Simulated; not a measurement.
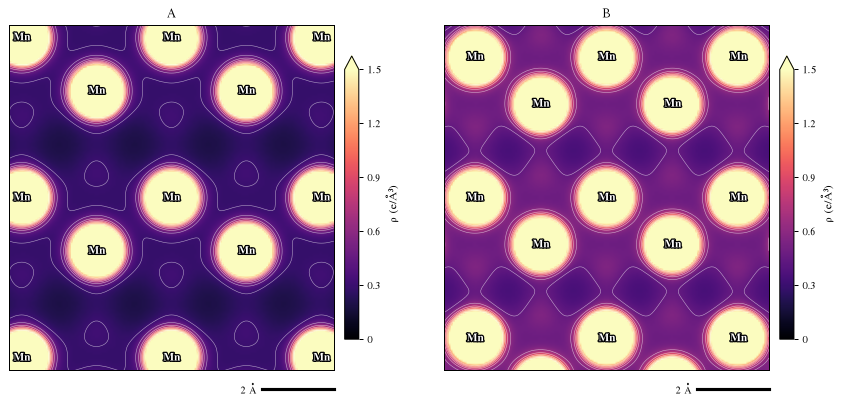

Mn. The valence pseudo-density of two cells that differ in size, on the (110) plane of each (indices in the axes of the calculation cell), at one length scale and on one colour scale; one has 8.2 and the other 12.0 Å³ an atom.

These are results of DFT, PBE, PAW with the program's default frozen-core files, scalar-relativistic, not measurements.

Core electrons are frozen (PAW), and the valence fields are smoothed inside the atomic spheres.

The larger cell:

```
Mn
1.0
     2.57926    0.00000    0.00000
    -1.28963    2.23371    0.00000
     0.00000    0.00000    4.18120
Mn
2
Direct
  0.66667 0.33333 0.75000
  0.33333 0.66667 0.25000
```

The smaller cell: a = 2.267 Å, b = 2.267 Å, c = 3.674 Å, α = 90.00°, β = 90.00°, γ = 120.00°.

Which is the denser cell? Describe the effect of the change.

Answer. Panel B is the smaller cell, by 32 % in volume. From the larger cell to the smaller, the shortest Mn–Mn contact goes from 2.57 to 2.26 Å, and the density at its midpoint from 0.33 to 0.56 e/Å³; the pressure goes from −25 to 136 GPa.

Time and hardware: of two timed runs behind this (inputs of 2 atoms), the shorter took 2.8 s of wall time and the longer 3.4 s, on one thread of Arm Neoverse V2. Launch command: `dft run input.yaml --threads 1 --pin off --max-ram 3072MiB --backend cpu --events-out ev --progress --plain --runs-dir out`. The hosts were shared with other jobs. The program was a development build.
